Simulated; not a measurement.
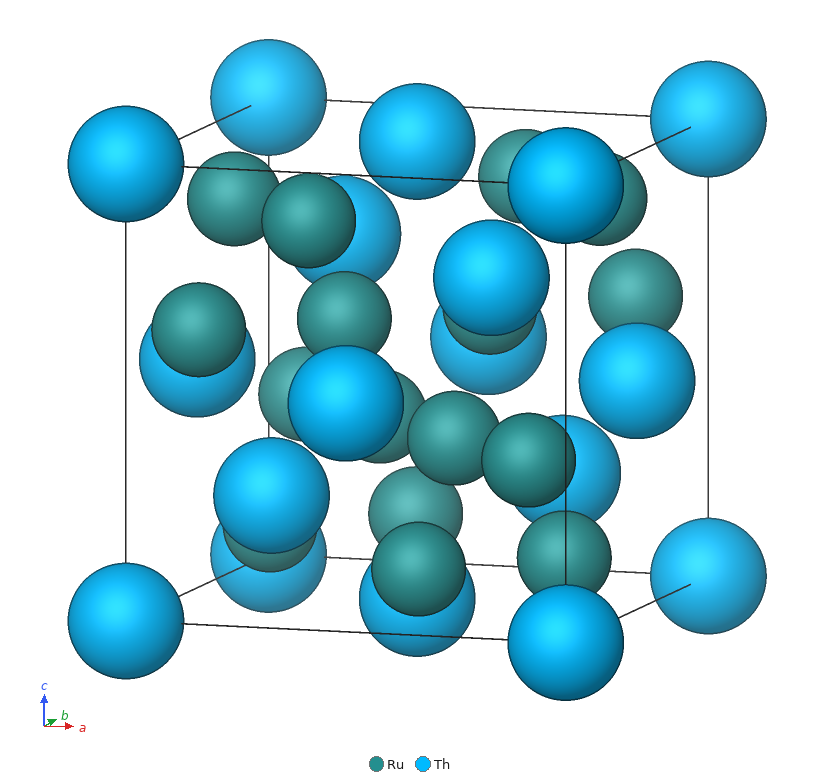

An orthographic spheres-only view of the structure, slightly off an axis. The conventional unit cell is outlined; an atom on or near a face, edge or corner is repeated at each equivalent position.

The box has a = 7.664 Å, b = 7.664 Å, c = 7.664 Å, α = 90.00°, β = 90.00°, γ = 90.00°.

The composition is ThRu₂.

Give the crystal system and centring.

Face-centred cubic.

Which space group does it belong to?

Fd-3m (No. 227), with Ru on 16d and Th on 8a.

What structure family is shown?

Cubic Laves phase (C15, MgCu₂ type).

The picture shows a structure as deposited in the Crystallography Open Database, scaled to 100.5 % of the listed volume; the geometry isn't optimised. It was run through an electronic-structure code as a DFT input.

The run behind this (6 atoms in its input) took 41 s (wall time) on one thread (processor not recorded). The program was a development build.
